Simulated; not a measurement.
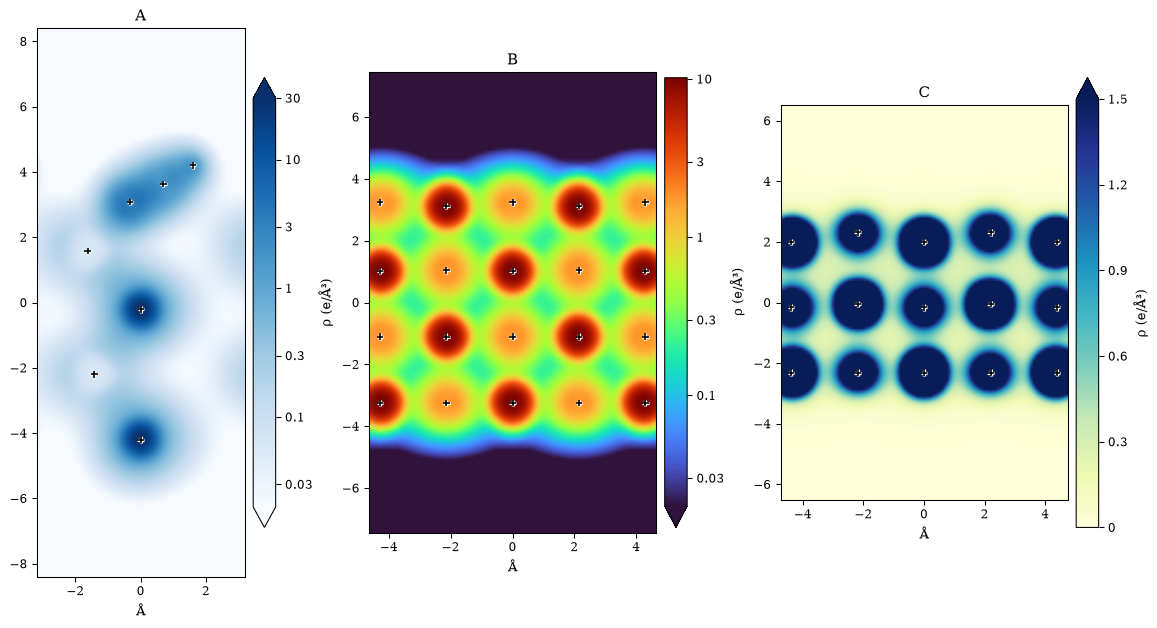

The valence charge density (pseudo) of 3 systems, each on a plane through atoms (crosses mark nuclei in the plane).

Computed with DFT PBE+D3(BJ), scalar-relativistic, plane waves, PAW.

System 1: TaN (slab), the (110) plane of the calculation cell, a cut from vacuum to vacuum. Relaxed with some atoms or directions held in place (force components of up to 0.9 eV/Å remain).

System 2: TiC (slab), the (11̄0) plane of the calculation cell, a cut from vacuum to vacuum. Relaxed with some atoms or directions held in place (force components of up to 1.5 eV/Å remain); computed without spin polarisation.

```cif
data_structure
_symmetry_space_group_name_H-M 'P 1'
_symmetry_Int_Tables_number 1
_cell_length_a 6.0686
_cell_length_b 6.0686
_cell_length_c 22.4368
_cell_angle_alpha 90.000
_cell_angle_beta 90.000
_cell_angle_gamma 90.000
_cell_volume 826.31
loop_
_atom_site_label
_atom_site_type_symbol
_atom_site_fract_x
_atom_site_fract_y
_atom_site_fract_z
_atom_site_occupancy
Ti1 Ti 0.25000 0.25000 0.35656 1
Ti2 Ti 0.25000 0.75000 0.35656 1
Ti3 Ti 0.75000 0.25000 0.35656 1
Ti4 Ti 0.75000 0.75000 0.35656 1
C1 C 0.50000 0.50000 0.35656 1
C2 C 0.50000 0.00000 0.35656 1
C3 C 0.00000 0.50000 0.35656 1
C4 C 0.00000 0.00000 0.35656 1
Ti5 Ti 0.50000 0.50000 0.45219 1
Ti6 Ti 0.50000 0.00000 0.45219 1
Ti7 Ti 0.00000 0.50000 0.45219 1
Ti8 Ti 0.00000 0.00000 0.45219 1
C5 C 0.75000 0.75000 0.45219 1
C6 C 0.75000 0.25000 0.45219 1
C7 C 0.25000 0.75000 0.45219 1
C8 C 0.25000 0.25000 0.45219 1
Ti9 Ti 0.75000 0.75000 0.54687 1
Ti10 Ti 0.75000 0.25000 0.54687 1
Ti11 Ti 0.25000 0.75000 0.54687 1
Ti12 Ti 0.25000 0.25000 0.54687 1
C9 C 0.00000 0.00000 0.54763 1
C10 C 0.00000 0.50000 0.54763 1
C11 C 0.50000 0.00000 0.54763 1
C12 C 0.50000 0.50000 0.54763 1
Ti13 Ti 0.00000 0.00000 0.64024 1
Ti14 Ti 0.00000 0.50000 0.64024 1
Ti15 Ti 0.50000 0.00000 0.64024 1
Ti16 Ti 0.50000 0.50000 0.64024 1
C13 C 0.25000 0.25000 0.64585 1
C14 C 0.25000 0.75000 0.64585 1
C15 C 0.75000 0.25000 0.64585 1
C16 C 0.75000 0.75000 0.64585 1
```

System 3: Al8As8HCN (slab), the (100) plane of the calculation cell, a cut from vacuum to vacuum. Not relaxed (largest force 1.7 eV/Å).

Which map belongs to which system?

Panel A is system 3, Al8As8HCN: the plane holds As, Al, C, N and H. C–H (1.07 Å): ρ is about 2.1 e/Å³ halfway. Panel B is system 2, TiC: the plane holds Ti and C. Ti–C (2.08 Å): ρ at the midpoint is about 0.61 e/Å³. Panel C is system 1, TaN: the plane holds Ta and N. Ta–N (2.16 Å): the density is about 0.63 e/Å³ at the midpoint.

Wall-clock times: PBE+D3(BJ) single point (19 atoms), 11 s on 4 threads of Intel Xeon Platinum 8488C (Sapphire Rapids); PBE+D3(BJ) relaxation (2 runs, 24 to 32 atoms), 57 to 76 s each on 4 threads of Arm Neoverse V1. Launch command: `dft run input.yaml --threads 4 --pin off --max-ram 10240MiB --backend cpu --events-out ev --progress --plain --runs-dir out`. Each time covers all that its run computed. The hosts were shared, so the times are rough. The program was a development build.
